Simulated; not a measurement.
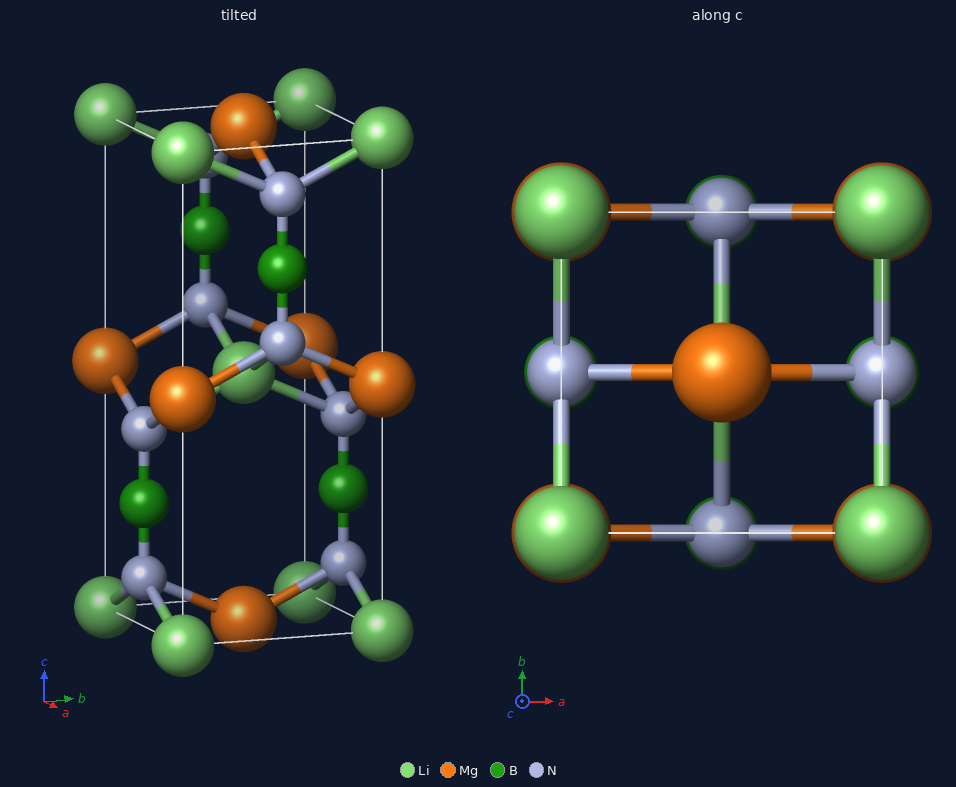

The crystal in a ball-and-stick representation, seen slightly off an axis and along the c axis. Thin lines show the conventional unit cell, with boundary atoms drawn in all their periodic places.

LiMgBN2, space group I-4m2 (No. 119), a = 3.770 Å, b = 3.770 Å, c = 8.857 Å, α = 90.00°, β = 90.00°, γ = 90.00°. It goes back to a structure listed in the Materials Project. Earlier steps of the study, as a rule a relaxation of our own, may have changed the cell and positions, so they can lie some per cent off the listed ones. It went into a calculation with the program.

This one geometry was computed with an electronic-structure code (DFT, plane waves, PAW) at three levels of theory: HSE06, r2SCAN and PBE. It was relaxed beforehand with r2SCAN.

Which level gives the highest pressure at this volume, and what does that say about its equilibrium volume?

Answer. Highest: PBE (2.4 GPa), which points to the largest equilibrium volume. Lowest, with the smallest volume: HSE06 (-0.2 GPa) and r2SCAN (0.0 GPa). Levels within 0.5 GPa of each other can't be told apart.

How does the band gap change with the level of theory?

Answer. PBE: a gap of 2.70 eV, indirect; r2SCAN: a gap of 2.97 eV, indirect; HSE06: a gap of 3.82 eV, indirect.

Collect the results in a table.

Answer.
| level | cutoff (eV) | k-mesh of the run's cell | gap (eV) | pressure (GPa) |
| --- | --- | --- | --- | --- |
| HSE06 | 420 | 6×6×6 | 3.82 | -0.2 |
| r2SCAN | 500 | 10×10×10 | 2.97 | 0.0 |
| PBE | 420 | 10×10×10 | 2.70 | 2.4 |

Gaps are taken on the k-mesh, the band path or extra points of each run.

Wall time of the runs with 5 atoms in the input: PBE single point, 3.9 s; r2SCAN single point, 11 s; HSE06 single point, 56 s. They ran on 4 threads of Arm Neoverse V2. Launch command: `dft run input.yaml --threads 4 --pin off --max-ram 4608MiB --backend cpu --events-out ev --progress --plain --runs-dir out`. This isn't a like-for-like benchmark. The hosts were shared, and the program was a development build.
